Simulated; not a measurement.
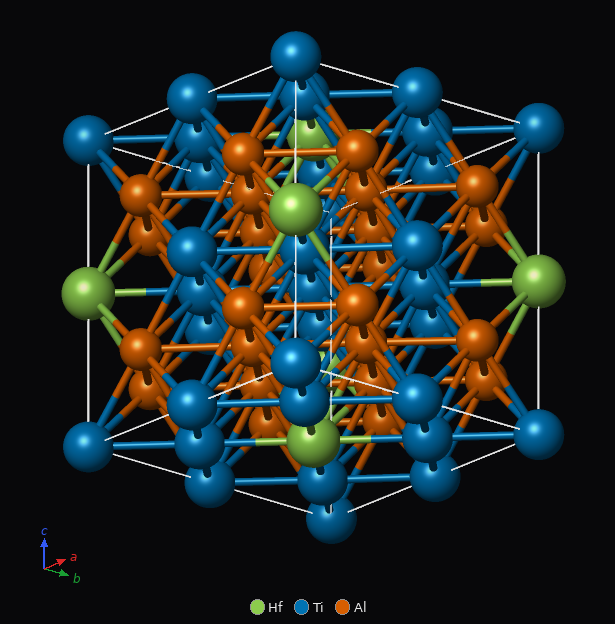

The image is a ball-and-stick drawing of a crystal, viewed from a general direction. The edges of the conventional unit cell are marked.

The box has a = 7.98 Å, b = 7.98 Å, c = 8.16 Å, α = 90.00°, β = 90.00°, γ = 90.00°.

A stick is drawn for Al–Al up to 2.95 Å, Al–Hf up to 3.22 Å, Al–Ti up to 3.17 Å, Hf–Ti up to 3.20 Å, Ti–Ti up to 3.12 Å (cut-off distances).

The composition is HfTi₇Al₈.

> What lattice type does the structure have?

Body-centred tetragonal.

> How many neighbours does Al have, and of what kind?

Seven Ti, four Al and one Hf in a cuboctahedral arrangement (about 2.8 Å to Ti, 2.8 to 2.9 Å to Al, 2.9 Å to Hf).

> Does the bonding give isolated units, chains, sheets or a framework?

The bonds build a three-dimensional framework.

It goes back to a structure listed in the Materials Project, repeated into a supercell with a point defect put in. The atoms were relaxed in a fixed cell with DFT PBE, scalar-relativistic, plane waves, PAW.

The PBE relaxation behind this (16 atoms in its input) took 62 s (wall time) on 4 threads of Intel Xeon at 2.5 GHz (Skylake/Cascade Lake), with a peak memory of 1.1 GiB. The host was shared with other jobs. The program was a development build.
